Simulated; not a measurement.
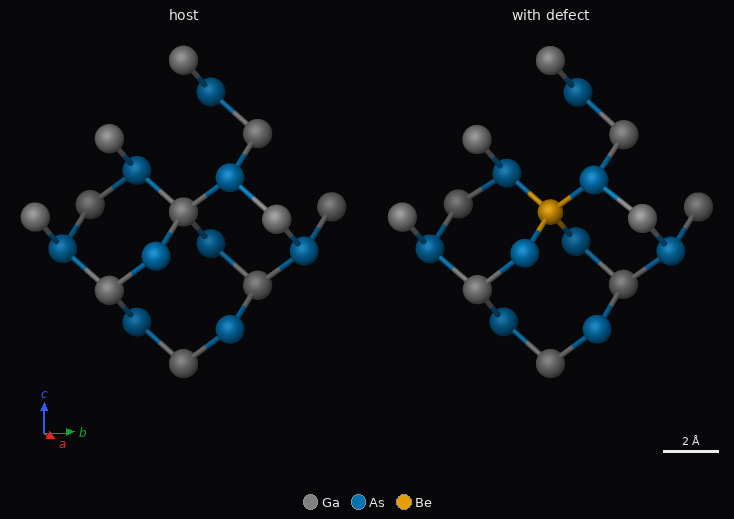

Left: perfect GaAs. Right: the same region with one point defect, after relaxing the atoms in a supercell of 54 sites. A ball-and-stick model of the atoms within 6.0 Å of one point, in a slice 4.2 Å thick across the line of sight, seen slightly off an axis.

All numbers below come from an electronic-structure code, DFT LDA, scalar-relativistic, plane waves, PAW. Settings: plane-wave cutoff 420 eV; k-point mesh 2 × 2 × 2; occupations gaussian; smearing width 0.02 eV; no spin polarisation. The cell is small and the k-mesh coarse, so the numbers are rough. A uniform background neutralises the charged cell. The axes drawn are those of the host's conventional cell.

Which defect is it?

Answer. A gallium atom is replaced by beryllium.

The charge state of the cell is −1.

What does the relaxation do around it?

Answer. In the host the Ga atom has 4 As at 2.43 Å; the Be atom ends with 4 As at 2.26 to 2.27 Å. Of the host's atoms, an arsenic atom moves furthest from its site, by 0.16 Å.

Wall time of the runs with 54 atoms in the input, where recorded: LDA single point, 36 s; LDA relaxation, 7 min. They ran on 8 threads of Intel Xeon at 2.5 GHz (Skylake/Cascade Lake). This isn't a like-for-like benchmark. The machines were shared, so the times are rough. The program was a development build.
